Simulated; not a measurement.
Cell and atoms:

```
Pt
1.0
     3.90829    0.00000    0.00000
     0.00000    3.90829    0.00000
     0.00000    0.00000    3.90829
Pt
4
Direct
  0.00000 0.00000 0.00000
  0.00000 0.50000 0.50000
  0.50000 0.00000 0.50000
  0.50000 0.50000 0.00000
```

### Characterise the structure given above.

The element is platinum. The structure has Fm-3m (No. 225) symmetry and a face-centred cubic lattice. The structure is of the kind named face-centred cubic (Cu type). The cell holds four atoms. The Pt atoms are each bonded to twelve Pt in a cuboctahedral arrangement at 2.76 Å. The bonds build a three-dimensional framework.

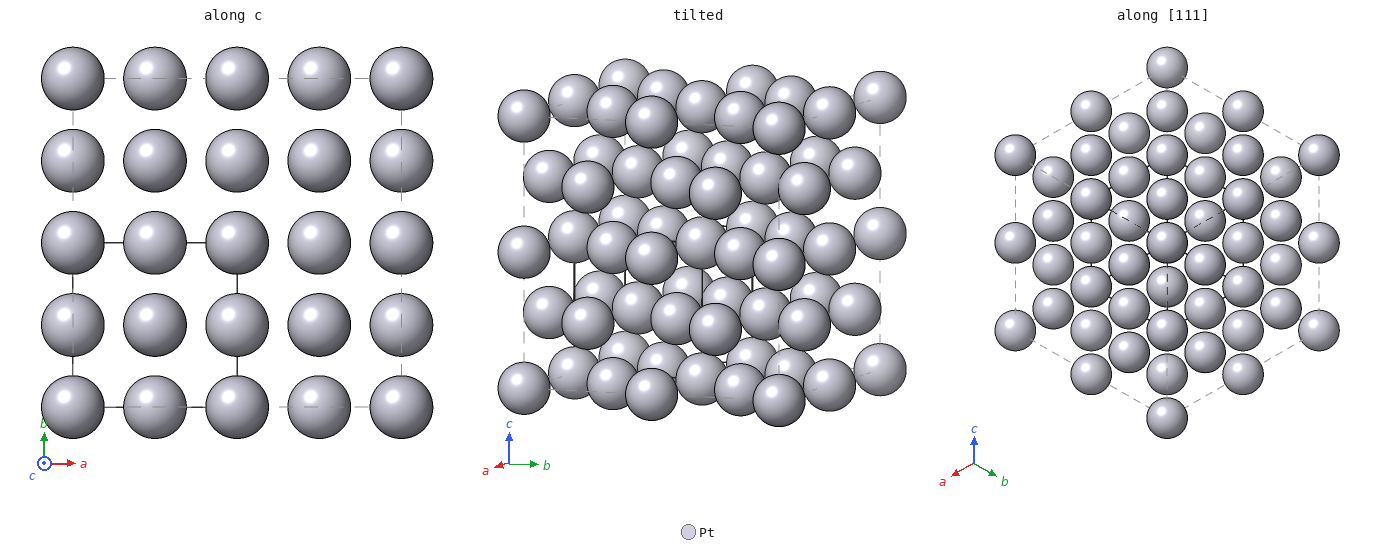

Crystal structure, spheres-only style, seen along the c axis, slightly off an axis and along [111]. The structure is repeated 2×2×2 times; solid lines mark one conventional unit cell.

The structure comes from a measured structure from the Crystallography Open Database. It was relaxed with the program, DFT PBEsol, scalar-relativistic, plane waves, PAW under a constraint or pressure on the cell, so some stress remains.

The PBEsol cell relaxation behind this took 10 s of wall time on one thread of Intel Xeon Platinum 8488C (Sapphire Rapids), with a peak memory of 0.4 GiB. Launch command: `dft run input.yaml --threads 1 --pin off --max-ram 3072MiB --backend cpu --events-out ev --progress --plain --runs-dir out`. The host was shared, so the time is rough. The program was a development build.
